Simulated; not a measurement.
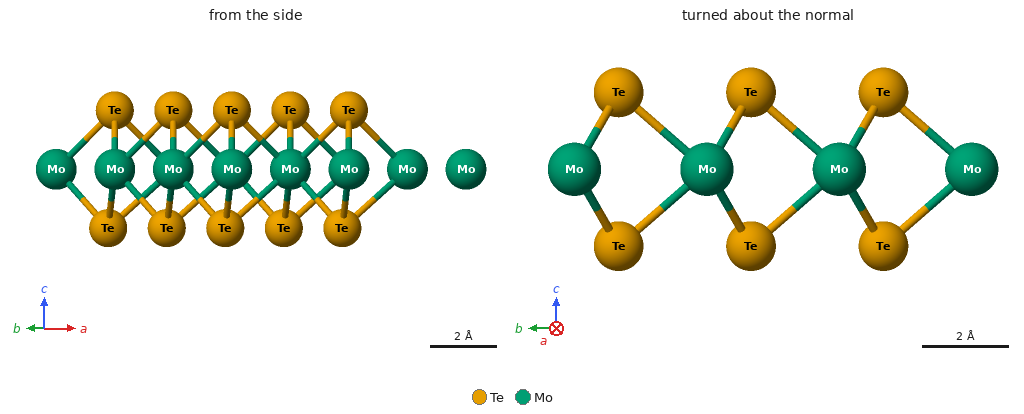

A ball-and-stick picture of a periodic sheet, seen from the side and turned about the normal. The surface normal points up in side views; the vacuum is left out. 2×3 cells are drawn in the plane, with atoms at the edges repeated.

The cell holds 2 Te, 1 Mo.

### What is exposed at the top and at the bottom?

The top face ends in Te, the bottom face in Te. The two faces are alike.

### How far apart are the outermost atoms along the normal?

About 3.6 Å from the lowest to the highest atom.

### Name the atomic layers in order from the top face down.

Three planes: Te / Mo / Te.

### How is it built?

Te is coordinated by three Mo in a trigonal pyramidal arrangement at about 2.6 to 2.9 Å. The coordination shell of Mo holds six Te in a distorted trigonal prismatic arrangement at about 2.6 to 2.9 Å. The contacts within bonding distance build Te2Mo layers parallel to the surface.

It goes back to a structure listed in the Materials Project. The cell was then strained or its atoms displaced on purpose. A calculation with the program used it as input.

At this level of theory the run's own cell isn't at rest (forces up to 1.5 eV/Å), so its distances can differ from those at equilibrium, the more so the softer the solid.

The r2SCAN single point behind this (3 atoms in its input) took 67 s on one thread of virtual AMD Turin (Zen 5), with a peak memory of 1.2 GiB. Launch command: `dft run input.yaml --threads 1 --pin off --max-ram 2560MiB --backend cpu --events-out ev --progress --plain --runs-dir out`. The host was shared, and the program was a development build.
